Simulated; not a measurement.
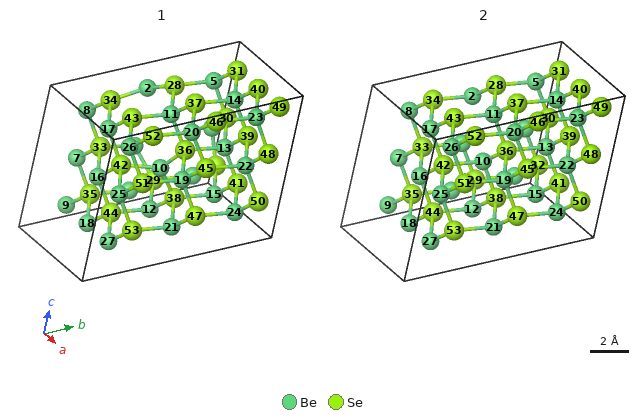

Two geometries of a defect cell of composition Be27Se26 (cell charge +2), drawn at one scale. One is the start of a relaxation, the other its converged end. A ball-and-stick model of the cell of the calculation (origin shifted), seen slightly off an axis.

These are results of DFT, PBE, plane-wave PAW, default files, scalar-relativistic, not measurements. Settings: plane-wave cutoff 420 eV; k-point mesh 2 × 2 × 2; occupations fermi dirac; smearing width 0.01 eV; no spin polarisation; atoms relaxed in a fixed cell; force threshold 0.03 eV/Å; at most 40 steps.

Q: Which of the two is the end point?

A: Structure 1 is the relaxed one. The energy falls by 1.765 eV per cell of the calculation in 5 geometry steps. Largest force component: 0.9 eV/Å at the start, 0.0019 eV/Å at the end. The largest moves, 0.49 Å, are those of Be atoms. By element the largest moves are Be 0.49 Å, Se 0.03 Å. The cell doesn't change. Among the contacts that change: Be–Se 2.195 → 2.110 Å, Be–Se 2.195 → 2.167 Å, Be–Se 2.195 → 2.218 Å. Bond angles that change, for instance: Be–Se–Be 109.5° → 95.1°, Se–Be–Se 109.5° → 118.9°, Be–Se–Be 109.5° → 115.0°.

Limits of the set-up: the cell is charged, on a uniform background, and energies carry no finite-size correction.

The run behind this (53 atoms in its input) took 5.4 min (wall time) on one thread of Arm Neoverse V2. Launch command: `dft run input.yaml --threads 1 --pin off --max-ram 3072MiB --backend cpu --events-out ev --progress --plain --runs-dir out`. The host was shared, and the program was a development build.
